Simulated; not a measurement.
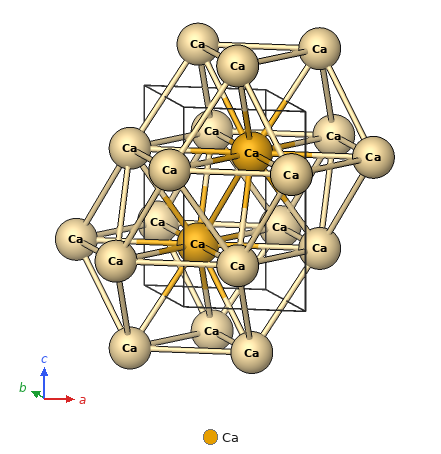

Shown here is a ball-and-stick view of the crystal, taken slightly off an axis. The conventional unit cell is drawn as a box. Periodic images bonded to atoms of the box are shown as well, in fainter colours.

Ca, space group P6_3/mmc (No. 194), a = 3.92 Å, b = 3.92 Å, c = 6.42 Å, α = 90.00°, β = 90.00°, γ = 120.00°.

Run with an electronic-structure code, DFT PBEsol, scalar-relativistic, plane waves, PAW and these settings: a cutoff energy of 420 eV, the zone sampled with 12×12×8 points, Gaussian smearing of 0.15 eV, no spin polarisation.

Is it a metal or an insulator at this level of theory?

Answer. No gap: in this calculation bands cross the Fermi level.

What pressure does the calculation give for this cell?

Answer. The computed pressure is -0.8 GPa (stretched: it would shrink).

Its origin is a measured structure from the Crystallography Open Database. The cell was then strained or its atoms displaced on purpose. It was run through an electronic-structure code as a DFT input.

Run time: the PBEsol single point behind this (2 atoms in its input) took 8.6 s (wall time) on one thread of Arm Neoverse V1, with a peak memory of 0.37 GiB. The host was shared, so the time is rough. The program was a development build.
